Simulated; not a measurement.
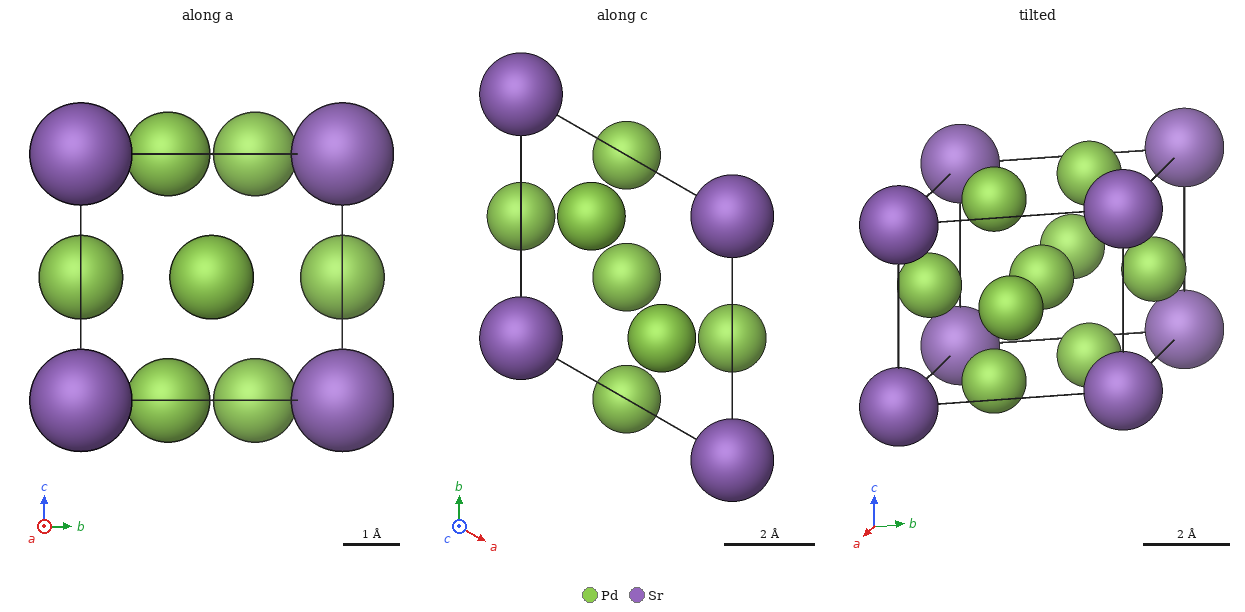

Structure drawing (spheres-only), viewed along the a axis, along the c axis and slightly off an axis. Atoms at the boundary of the conventional unit cell (the box) are drawn once for each face, edge or corner they touch. Cell: a = 5.449 Å, b = 5.449 Å, c = 4.447 Å, α = 90.00°, β = 90.00°, γ = 120.00°.

Its composition is SrPd5. Its lattice is primitive hexagonal, its space group P6/mmm (No. 191). Structure type: CaCu₅ type. The cell comprises 1 formula unit: 1 Sr, 5 Pd. Each Sr has 18 Pd at about 3.1 to 3.5 Å. Pd takes two kinds of site: 2c with six Pd and three Sr (about 2.7 Å to Pd, 3.1 Å to Sr); 3g with eight Pd and four Sr (about 2.7 Å to Pd, 3.5 Å to Sr).

The structure is a structure as deposited in the Crystallography Open Database, scaled to 102.1 % of the listed volume; no relaxation was done. The program was used for an electronic-structure calculation on it.

The run behind this (6 atoms in its input) needed 4.6 min on one thread (processor not recorded). The program was a development build.
